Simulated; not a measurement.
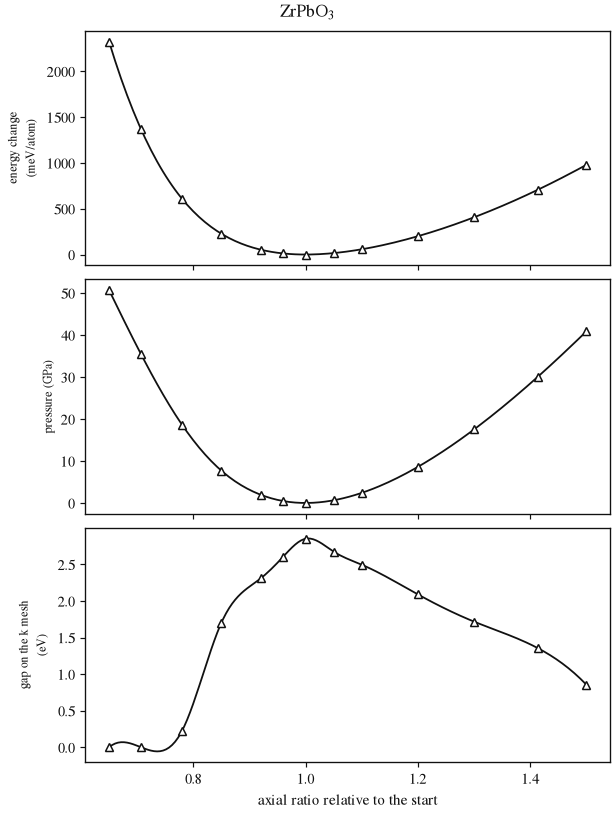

The plot gives the computed energy change, pressure and gap on the k mesh against relative axial ratio for ZrPbO₃, space group Pm-3m (No. 221).

Structure:
```yaml
crystal:
  lattice:
    - [4.15955, 0.00000, 0.00000]
    - [0.00000, 4.15955, 0.00000]
    - [0.00000, 0.00000, 4.15955]
  atoms:
    - { symbol: Zr, position: [0.00000, 0.00000, 0.00000] }
    - { symbol: Pb, position: [0.50000, 0.50000, 0.50000] }
    - { symbol: O, position: [0.50000, 0.00000, 0.00000] }
    - { symbol: O, position: [0.00000, 0.00000, 0.50000] }
    - { symbol: O, position: [0.00000, 0.50000, 0.00000] }
```

Calculation: deformation of a crystal at fixed volume, lengths along the axis scaled against those across it, fractional coordinates fixed, by plane-wave density functional theory with PAW datasets, free energies less that of the undisturbed cell, pressure positive in compression; scalar-relativistic. Level: r2SCAN, no spin polarisation.

- wave cutoff: 500 eV
- k mesh: 6×6×6
- occupations: Gaussian
- smearing width: 0.05 eV
- k shift: (0, 0, 0) (mesh steps)
- start: relaxed
- path: tetragonal
- axis direction: (0, 0, 1) (Cartesian unit vector)

At which relative axial ratio is the energy change least?

Answer. The lowest computed point is at relative axial ratio 1.000 (0 meV/atom).

How does the pressure vary with relative axial ratio?

Answer. It goes from 50.7 GPa at relative axial ratio 0.650 to 40.8 GPa at 1.500, not monotonically, with a low of 0.0 GPa at 1.000.

How does the gap on the k mesh respond?

Answer. It is zero at relative axial ratio 0.650 and 0.707 and open elsewhere, at most 2.851 eV at 1.000.

Keep in mind: atoms far too close at some points of the scan; gap closes along the scan on a mesh chosen for the insulator.

Cost: 13 of the runs behind this (r2SCAN single point; inputs of 5 atoms) took 2.2 to 3.7 s of wall time each (median 3.3 s), on one thread of AMD EPYC 9R45 (Zen 5). Launch command: `dft run input.yaml --threads 1 --pin off --max-ram 2560MiB --backend cpu --events-out ev --progress --plain --runs-dir out`. The hosts were shared with other jobs. The program was a development build.
